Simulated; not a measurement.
**Ti2Bi2O7: density, localisation and related maps**

```yaml
crystal:
  lattice:
    - [0.00000, 5.20385, 5.20385]
    - [5.20385, 0.00000, 5.20385]
    - [5.20385, 5.20385, 0.00000]
  atoms:
    - { symbol: Ti, position: [0.12500, 0.62500, 0.62500] }
    - { symbol: Ti, position: [0.62500, 0.62500, 0.12500] }
    - { symbol: Ti, position: [0.62500, 0.62500, 0.62500] }
    - { symbol: Ti, position: [0.62500, 0.12500, 0.62500] }
    - { symbol: Bi, position: [0.12500, 0.12500, 0.12500] }
    - { symbol: Bi, position: [0.62500, 0.12500, 0.12500] }
    - { symbol: Bi, position: [0.12500, 0.62500, 0.12500] }
    - { symbol: Bi, position: [0.12500, 0.12500, 0.62500] }
    - { symbol: O, position: [0.69815, 0.30185, 0.30185] }
    - { symbol: O, position: [0.30185, 0.69815, 0.30185] }
    - { symbol: O, position: [0.00000, 0.00000, 0.00000] }
    - { symbol: O, position: [0.55185, 0.94815, 0.94815] }
    - { symbol: O, position: [0.30185, 0.30185, 0.69815] }
    - { symbol: O, position: [0.30185, 0.69815, 0.69815] }
    - { symbol: O, position: [0.69815, 0.30185, 0.69815] }
    - { symbol: O, position: [0.94815, 0.55185, 0.94815] }
    - { symbol: O, position: [0.94815, 0.55185, 0.55185] }
    - { symbol: O, position: [0.69815, 0.69815, 0.30185] }
    - { symbol: O, position: [0.55185, 0.94815, 0.55185] }
    - { symbol: O, position: [0.55185, 0.55185, 0.94815] }
    - { symbol: O, position: [0.94815, 0.94815, 0.55185] }
    - { symbol: O, position: [0.25000, 0.25000, 0.25000] }
```

Space group Fd-3m; a structure from a database of computed crystals, not necessarily the ambient phase; computed without spin polarisation.

The calculation used DFT PBE, scalar-relativistic, plane waves, PAW.

In a PAW calculation such maps are meaningful between the atoms, not at the nuclei.

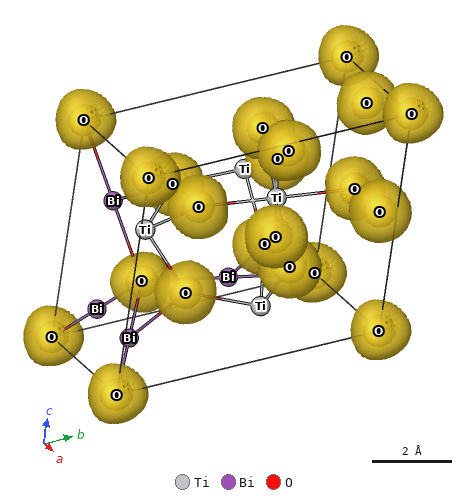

Figure 1. Isosurface of the electron localisation function at 0.75 (yellow), seen slightly off an axis. Core shells and regions of very low density are left out. Sticks mark near contacts.

Q: Where are the electrons localised?

A: At this value the surface marks out 14 regions wrapped around O (the valence shell of each), counted in one cell of 22 atoms. Any copies at cell faces, edges or corners count once. Along the contacts the grid gives the following. Ti–O (1.99 Å): the ELF peaks at about 0.85 in the valence shell of O, 0.6 Å from its nucleus, and is about 0.20 at the midpoint (no shared electron pair shows on this line). Bi–O (2.25 Å): the ELF peaks at about 0.80 in the valence shell of O, 0.6 Å from its nucleus, and drops to about 0.20 between the two atoms (no localised pair shows between them).

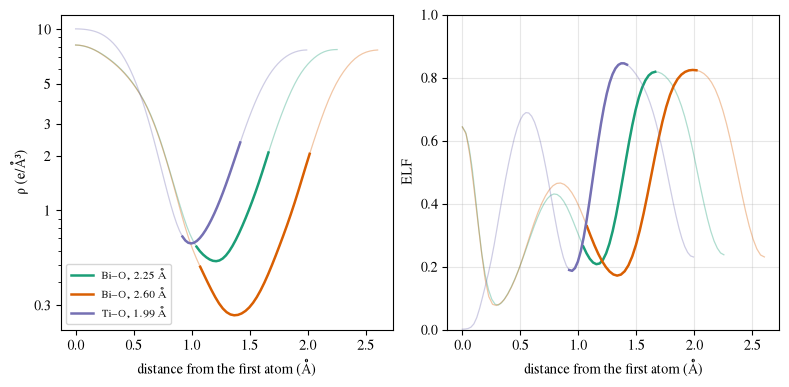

Figure 2. Valence charge density (pseudo) and electron localisation function along straight lines between neighbouring atoms. Thin, pale parts lie inside the atomic spheres.

Q: Compare the contacts.

A: Bi–O (2.25 Å): ρ is about 0.55 e/Å³ halfway; the ELF peaks at about 0.80 in the valence shell of O, 0.6 Å from its nucleus, and drops to about 0.20 between the two atoms (no shared electron pair shows on this line).
Bi–O (2.60 Å): the density is about 0.27 e/Å³ at the midpoint; the ELF is about 0.20 at the midpoint; no localised pair shows between them.
Ti–O (1.99 Å): ρ at the midpoint is about 0.66 e/Å³; the ELF peaks at about 0.85 in the valence shell of O, 0.6 Å from its nucleus, and is about 0.20 at the midpoint (no localised pair shows between them).

Q: Does the calculation give a band gap?

A: It is gapped, with a Kohn–Sham gap of 2.7 eV on the k-point mesh, an upper bound to the gap of this method.

Cost: the PBE cell relaxation behind this (22 atoms in its input) took 12 s of wall time on 8 threads of Intel Xeon 6975P-C (Granite Rapids), with a peak memory of 1.7 GiB. The command was `dft run input.yaml --threads 8 --pin off --max-ram 22528MiB --backend cpu --events-out ev --progress --plain --runs-dir out`. The host was shared, and the program was a development build.
